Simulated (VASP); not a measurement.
## TiRu: 7 runs along one coordinate

System: TiRu (Pm-3m, 2 atoms in the cell).
Method: Kohn-Sham DFT of a periodic cell, PBE, VASP PAW PBE potentials, recommended, no spin polarisation (VASP 6.6.1).

The 7 runs differ only in the geometry, by an even scaling of the cell at fixed fractional positions. The structure derives from an entry of the Crystallography Open Database.

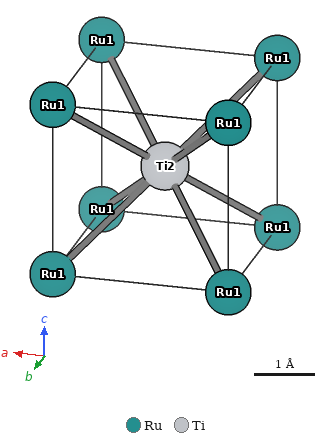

Figure 1. The structure of run 4 (ball-and-stick view of the cell of the calculation, seen at an oblique angle; atoms are numbered from 1 in the order of the input).

## INCAR of run 4
```
SYSTEM = TiRu
  PREC = Accurate
  ENCUT = 520
  EDIFF = 1E-7
  ISMEAR = -1
  SIGMA = 0.05
  LREAL = .FALSE.
  LASPH = .TRUE.
  NELM = 100
  ALGO = Normal
  ISIF = 2
  LWAVE = .FALSE.
  LCHARG = .FALSE.
  GGA = PE
  NBANDS = 20
```

## KPOINTS of run 4
```
Automatic mesh
0
G
  9 9 9
  0 0 0
```

## POSCAR of run 4
```
TiRu
1.0
    3.0670000000      0.0000000000      0.0000000000
    0.0000000000      3.0670000000      0.0000000000
    0.0000000000      0.0000000000      3.0670000000
Ru Ti
1 1
Direct
    0.0000000000      0.0000000000      0.0000000000
    0.5000000000      0.5000000000      0.5000000000
```

Command:
```bash
cat potpaw_PBE.64/Ru_pv/POTCAR potpaw_PBE.64/Ti_sv/POTCAR > POTCAR
mpirun -np 1 vasp_std > vasp.out
```

Run 2 has the same physical settings and fractional positions; its lattice vectors (Å) are:
```
   3.025549    0.000000    0.000000
   0.000000    3.025549    0.000000
   0.000000    0.000000    3.025549
```

## Results, with one run withheld

| run | volume per atom (Å³) | free energy per atom, from the lowest run given (meV) | pressure (GPa) |
| --- | --- | --- | --- |
| 1 | 13.559 | 60.03 | 19.20 |
| 2 | 13.848 | ? | ? |
| 3 | 14.136 | 11.63 | 7.87 |
| 4 | 14.425 | 1.68 | 3.05 |
| 5 | 14.713 | 0.00 | −1.30 |
| 6 | 15.002 | 5.76 | −5.20 |
| 7 | 15.290 | 18.17 | −8.71 |

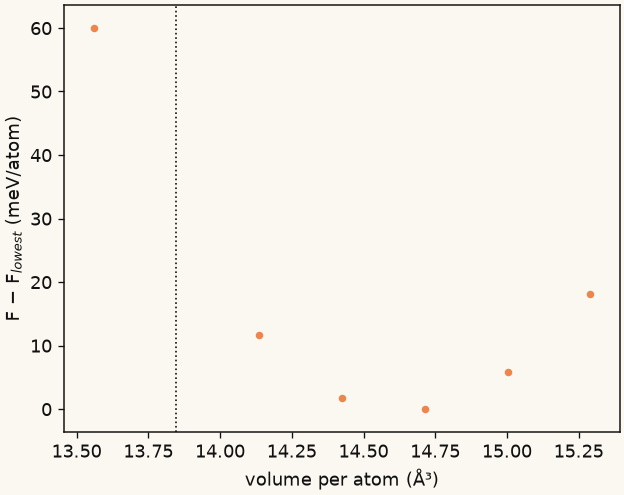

Figure 2. Free energy per atom of the runs given; the dotted line marks run 2.

Fit the runs given and predict run 2.

A cubic polynomial in V^(−2/3) (the Birch–Murnaghan form), fitted to the 6 runs given, misses them by under 0.01 meV per atom. With x = V^(−2/3) − 0.16816 Å⁻², it reads F = 0.4672 + 1568 x + 7.9385e+05 x² + 7.4625e+05 x³ (meV per atom). At run 2 it gives 30.69 meV per atom, and the run itself gives 30.73. The slope of the fit gives a pressure −dF/dV of 13.33 GPa there, and the run prints 13.24 GPa. The two needn't agree exactly: the fit is approximate, and the printed stress carries an error of its own. The fit has its minimum at 14.630 Å³ per atom, where V d²F/dV² gives 215 GPa: the bulk modulus at this level, since symmetry fixes the shape and the positions.

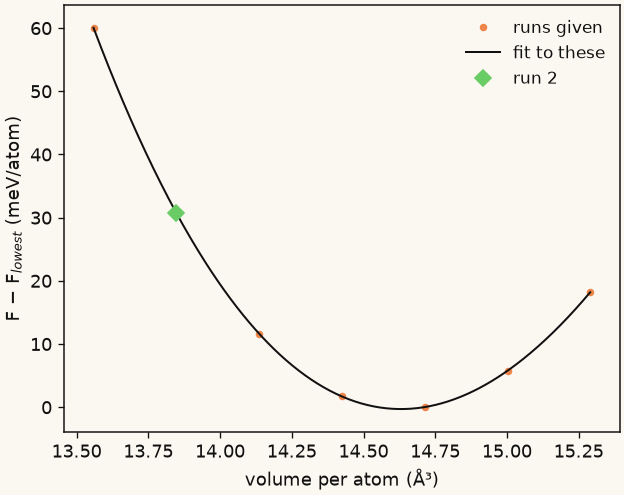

Figure 3. The fit and the withheld run.

## OSZICAR and lines of OUTCAR (run 2)
```
N       E                     dE             d eps       ncg     rms          rms(c)
DAV:   1     0.279385792172E+03    0.27939E+03   -0.14402E+04  1416   0.157E+03
DAV:   2    -0.232402350694E+01   -0.28171E+03   -0.27375E+03  1464   0.453E+02
DAV:   3    -0.199206382655E+02   -0.17597E+02   -0.17329E+02  2328   0.103E+02
DAV:   4    -0.204936247620E+02   -0.57299E+00   -0.57152E+00  1692   0.142E+01
DAV:   5    -0.205106298051E+02   -0.17005E-01   -0.17002E-01  1816   0.199E+00    0.147E+01
DAV:   6    -0.193473246794E+02    0.11633E+01   -0.10627E+01  1460   0.297E+01    0.108E+01
DAV:   7    -0.186958280001E+02    0.65150E+00   -0.90531E+00  1568   0.198E+01    0.430E+00
DAV:   8    -0.184950770670E+02    0.20075E+00   -0.95339E-01  1564   0.819E+00    0.154E+00
DAV:   9    -0.185041879790E+02   -0.91109E-02   -0.72501E-02  1632   0.212E+00    0.371E-01
DAV:  10    -0.185045386977E+02   -0.35072E-03   -0.56750E-03  1760   0.740E-01    0.117E-01
DAV:  11    -0.185046992629E+02   -0.16057E-03   -0.43716E-04  1772   0.198E-01    0.862E-02
DAV:  12    -0.185045955525E+02    0.10371E-03   -0.31217E-04  1596   0.109E-01    0.181E-02
DAV:  13    -0.185045958614E+02   -0.30892E-06   -0.10704E-05  1732   0.269E-02    0.988E-03
DAV:  14    -0.185045958772E+02   -0.15789E-07   -0.17171E-06  1608   0.119E-02    0.135E-03
DAV:  15    -0.185045957496E+02    0.12758E-06   -0.14867E-07  1208   0.404E-03    0.599E-04
DAV:  16    -0.185045958134E+02   -0.63797E-07   -0.30971E-08   964   0.149E-03
   1 F= -.18504596E+02 E0= -.18502860E+02  d E =-.347256E-02
[... from OUTCAR:]
  free energy    TOTEN  =       -18.50459581 eV
  energy without entropy =      -18.50112325  energy(sigma->0) =      -18.50285953
 E-fermi :  11.7918     XC(G=0): -13.3161     alpha+bet :-19.9571
  free  energy   TOTEN  =       -18.5045958134 eV
  energy  without entropy=      -18.5011232487  energy(sigma->0) =      -18.50285953
```

Wall-clock times with 2 atoms in the input: PBE single point, 19 s; PBE equation of state (5 runs), 16 to 23 s each. They ran on one MPI rank of Intel Xeon Platinum 8488C (Sapphire Rapids). This isn't a like-for-like benchmark. The hosts were shared with other jobs, which can slow a run.
